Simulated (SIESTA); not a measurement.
System: cubic perovskite-type CsCdF3, space group Pm-3m (No. 221), 5 atoms in the cell. The cell is scaled uniformly. Method: PBEsol, PseudoDojo 0.4 standard (PBEsol files), no spin polarisation, no spin-orbit coupling, 4×4×4 k mesh, Fermi-Dirac smearing of 0.05 eV (SIESTA 5.4.2).

At a = 4.487 Å the lowest conduction levels at the points plotted lie 3.25 eV (Γ), 5.74 eV (X), 6.51 eV (M) and 7.29 eV (R) above the valence top at M.

How does each level move from a = 4.395 Å to a = 4.575 Å?

Answer. Γ falls by 0.25 eV, X falls by 0.56 eV, M falls by 0.37 eV and R rises by 0.16 eV. Straight lines against ln V have slopes of −2.1 eV at Γ, −4.7 eV at X, −3.1 eV at M and +1.3 eV at R. The lowest is the one at Γ, over the whole range, so among these points the gap stays indirect.

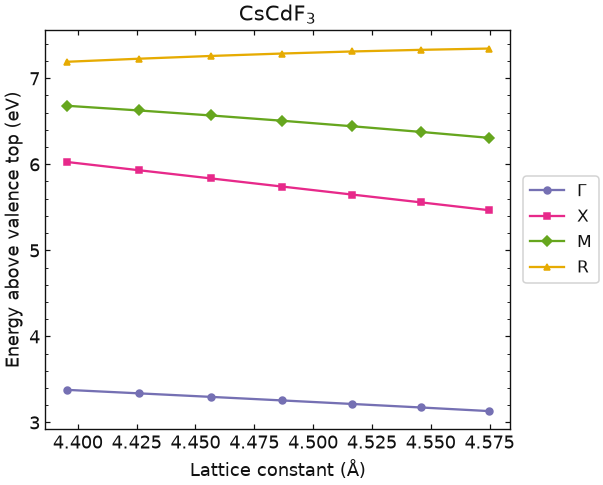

Lowest conduction level at each named k point, counted from the valence-band top at M.

| cell | Γ (eV) | X (eV) | M (eV) | R (eV) |
| --- | --- | --- | --- | --- |
| a = 4.395 Å | 3.38 | 6.03 | 6.68 | 7.19 |
| a = 4.426 Å | 3.34 | 5.93 | 6.62 | 7.23 |
| a = 4.457 Å | 3.30 | 5.84 | 6.57 | 7.26 |
| a = 4.487 Å | 3.25 | 5.74 | 6.51 | 7.29 |
| a = 4.517 Å | 3.21 | 5.65 | 6.44 | 7.31 |
| a = 4.546 Å | 3.17 | 5.56 | 6.38 | 7.33 |
| a = 4.575 Å | 3.13 | 5.47 | 6.31 | 7.35 |

The basis of atomic orbitals isn't converged, which shifts gaps and empty levels. LDA, GGA and most meta-GGA functionals understate gaps. The cell is a database's computed one.

Run times: 7 timed runs behind this (PBEsol single point; inputs of 5 atoms) needed 56 to 65 s of wall time each (median 62 s), on one thread of Intel Xeon 6975P-C (Granite Rapids). Launch command of the longest: `siesta < CsCdF3.fdf > CsCdF3.out 2>&1`. The hosts were shared with other jobs.
